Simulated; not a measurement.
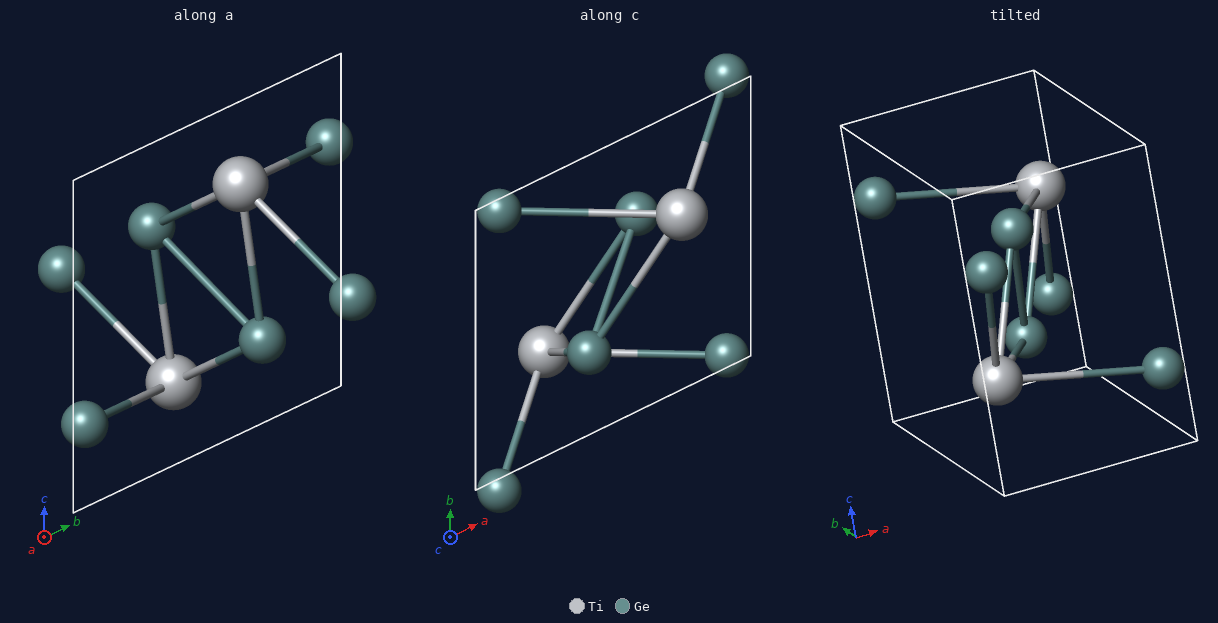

The crystal in a ball-and-stick representation, seen along the a axis, along the c axis and slightly off an axis. Lines trace the edges of the conventional unit cell.

Unit-cell dimensions: a = 4.945 Å, b = 5.000 Å, c = 5.039 Å, α = 62.13°, β = 78.03°, γ = 61.55°.

Question: Read off the composition.

Answer: TiGe2. The cell holds 2 Ti, 4 Ge, counting shared atoms by their share.

Question: What space-group symmetry does the structure have?

Answer: P-1 (No. 2), with Ti on 2i, Ge on 2i and Ge on 2i.

It derives from a structure as deposited in the Crystallography Open Database. The cell was then strained or its atoms displaced on purpose. It was set up as input for a calculation with the program.

Time and hardware: the PBEsol cell relaxation behind this was stopped at its time limit after 4.1 min of wall time on one thread of Arm Neoverse V2. Shared host; development build.
